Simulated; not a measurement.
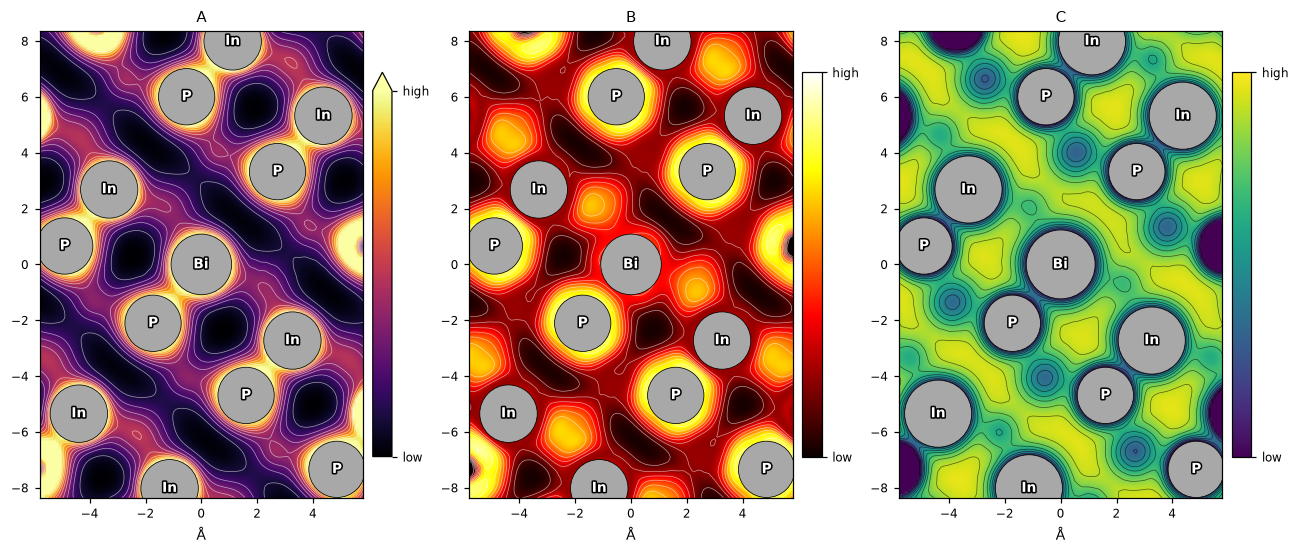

In₂₃BiP₂₄ (cell charge +1, with a compensating background) (cell with a defect): 3 fields on the (101̄) plane of the calculation cell, with unlabelled colour scales. Grey discs cover the atomic cores.

Spin-polarised.

All numbers below come from DFT PBE, scalar-relativistic, plane waves, PAW.

```cif
data_structure
_symmetry_space_group_name_H-M 'P 1'
_symmetry_Int_Tables_number 1
_cell_length_a 10.8835
_cell_length_b 10.8835
_cell_length_c 10.8835
_cell_angle_alpha 84.042
_cell_angle_beta 84.042
_cell_angle_gamma 84.042
_cell_volume 1269.62
loop_
_atom_site_label
_atom_site_type_symbol
_atom_site_fract_x
_atom_site_fract_y
_atom_site_fract_z
_atom_site_occupancy
Bi1 Bi 0.50057 0.33390 0.66723 1
In1 In 0.16664 0.99998 0.33331 1
In2 In 0.32865 0.16513 0.00233 1
In3 In 0.83566 0.16198 0.49847 1
In4 In 0.33180 0.66899 0.49532 1
In5 In 0.99964 0.33332 0.16637 1
In6 In 0.66965 0.99575 0.83335 1
In7 In 0.49998 0.83303 0.16631 1
In8 In 0.16242 0.50002 0.83632 1
In9 In 0.99970 0.83298 0.66665 1
In10 In 0.66668 0.50298 0.32908 1
In11 In 0.83327 0.66660 0.99994 1
In12 In 0.83665 0.50305 0.66831 1
In13 In 0.50246 0.16556 0.32911 1
In14 In 0.66971 0.33497 0.00332 1
In15 In 0.16244 0.33580 0.49890 1
In16 In 0.66673 0.83278 0.49966 1
In17 In 0.33300 0.50006 0.16612 1
In18 In 0.99945 0.16633 0.83340 1
In19 In 0.83411 0.99926 0.16638 1
In20 In 0.50164 0.66998 0.83638 1
In21 In 0.33223 0.99578 0.66913 1
In22 In 0.99972 0.66745 0.33259 1
In23 In 0.16593 0.83305 0.00078 1
P1 P 0.36888 0.20222 0.53555 1
P2 P 0.04203 0.87536 0.20870 1
P3 P 0.20723 0.04111 0.87525 1
P4 P 0.70858 0.04056 0.37444 1
P5 P 0.20778 0.54191 0.37390 1
P6 P 0.87605 0.20752 0.04195 1
P7 P 0.54251 0.87550 0.70772 1
P8 P 0.37419 0.70861 0.04272 1
P9 P 0.04217 0.37439 0.70918 1
P10 P 0.87528 0.70939 0.54086 1
P11 P 0.54105 0.37584 0.20883 1
P12 P 0.70818 0.54152 0.87485 1
P13 P 0.71981 0.37716 0.53504 1
P14 P 0.37494 0.04071 0.20864 1
P15 P 0.54382 0.20170 0.88648 1
P16 P 0.04197 0.20828 0.37404 1
P17 P 0.54162 0.70895 0.37488 1
P18 P 0.20821 0.37496 0.04228 1
P19 P 0.87562 0.04154 0.70829 1
P20 P 0.70859 0.87422 0.04276 1
P21 P 0.36837 0.55314 0.71049 1
P22 P 0.20737 0.87531 0.54161 1
P23 P 0.87610 0.54193 0.20756 1
P24 P 0.04089 0.70943 0.87526 1
```

Q: The panels show electron localisation function, electrostatic potential energy of an electron and valence pseudo-density in some order. Assign them.

A: Panel A: valence pseudo-density. Panel B: electron localisation function. Panel C: electrostatic potential energy of an electron (low next to the atoms, rising into the space between them). From the grid: In–P (2.57 Å): the density is about 0.43 e/Å³ at the midpoint; the ELF peaks at about 0.90 in the valence shell of P, 0.9 Å from its nucleus, and is about 0.55 at the midpoint. Bi–P (2.73 Å): ρ is about 0.4 e/Å³ halfway; the ELF peaks at about 0.85 in the valence shell of P, 0.9 Å from its nucleus, and is about 0.55 at the midpoint.

Time and hardware: a run of the PBE relaxation behind this (48 atoms in its input) took 37 min of wall time on 4 threads of Arm Neoverse N1, with a peak memory of 6.8 GiB. Launch command: `dft run input.yaml --threads 4 --pin off --max-ram 8192MiB --backend cpu --events-out ev --progress --plain --runs-dir out`. The host was shared, and the program was a development build.
